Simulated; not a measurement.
Read the following structure.

Space group P1 (No. 1). a = 4.009 Å, b = 4.064 Å, c = 4.909 Å, α = 88.82°, β = 89.00°, γ = 62.46°
| atom | site | symmetry | x | y | z |
| --- | --- | --- | --- | --- | --- |
| Al | 1a | 1 | 0.6942 | 0.6838 | 0.0876 |
| Al | 1a | 1 | 0.0011 | 0.0050 | 0.4415 |
| Al | 1a | 1 | 0.3624 | 0.3494 | 0.7177 |
| Ni | 1a | 1 | 0.0000 | 0.0000 | 0.0000 |
| Ni | 1a | 1 | 0.3784 | 0.3402 | 0.2646 |

**What does this file describe?**

The material is Al$_{3}$Ni$_{2}$. Its symmetry is the lowest possible, P1. There are 5 atoms in the cell: 3 Al, 2 Ni.

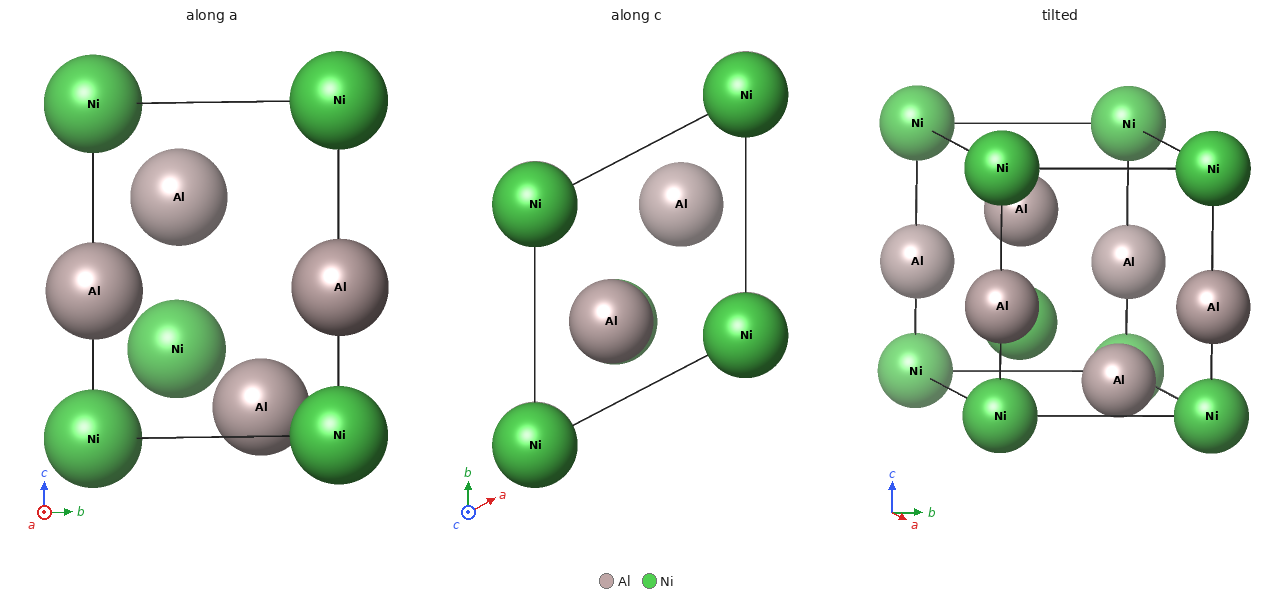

Spheres-only drawing of the structure, looking along the a axis, along the c axis and slightly off an axis. Lines trace the edges of the unit cell. Colours: aluminium light grey, nickel green.

Starting structure: a structure listed in the Materials Project. The cell was then strained or its atoms displaced on purpose. An electronic-structure calculation with the program was run on it.

At this level of theory the run's own cell isn't at rest (force components up to 2.9 eV/Å), so its distances can differ from those at equilibrium, the more so the softer the solid.

Cost: the PBEsol single point behind this (5 atoms in its input) took 86 s of wall time on 2 threads of Intel Xeon Platinum 8375C (Ice Lake), with a peak memory of 1.2 GiB. Command: `dft run input.yaml --threads 2 --pin off --max-ram 5120MiB --backend cpu --events-out ev --progress --plain --runs-dir out`. The host was shared, and the program was a development build.
